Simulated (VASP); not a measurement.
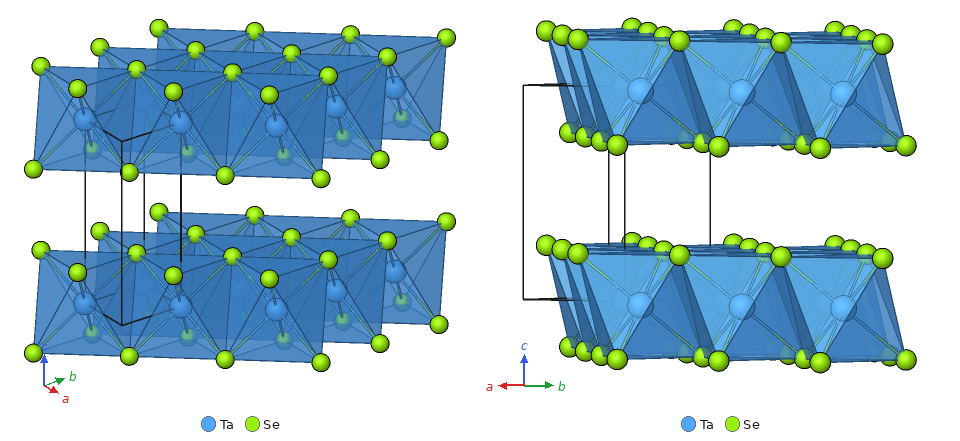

Polyhedra are drawn about Ta (bonds: Se–Ta below 2.9 Å); other atoms are plain spheres. Two views of the same piece.

TaSe2 (space group P-3m1, No. 164): coordinates from a relaxation with VASP Kohn-Sham DFT of a periodic cell, PBE, VASP PAW PBE potentials, materialsproject (VASP 6.6.1).

Q: What figure surrounds each Ta atom, and what does it share with the other drawn polyhedra?

A: Ta: TaSe6 octahedron, sharing edges with six neighbours.

Q: How do these polyhedra hang together as a whole?

A: They form layers of edge-sharing octahedra parallel to (001).

Run time: the PBE cell relaxation behind this (3 atoms in its input) took 9.8 min of wall time on one MPI rank of Intel Xeon Platinum 8259CL (Skylake/Cascade Lake). The host was shared with other jobs.
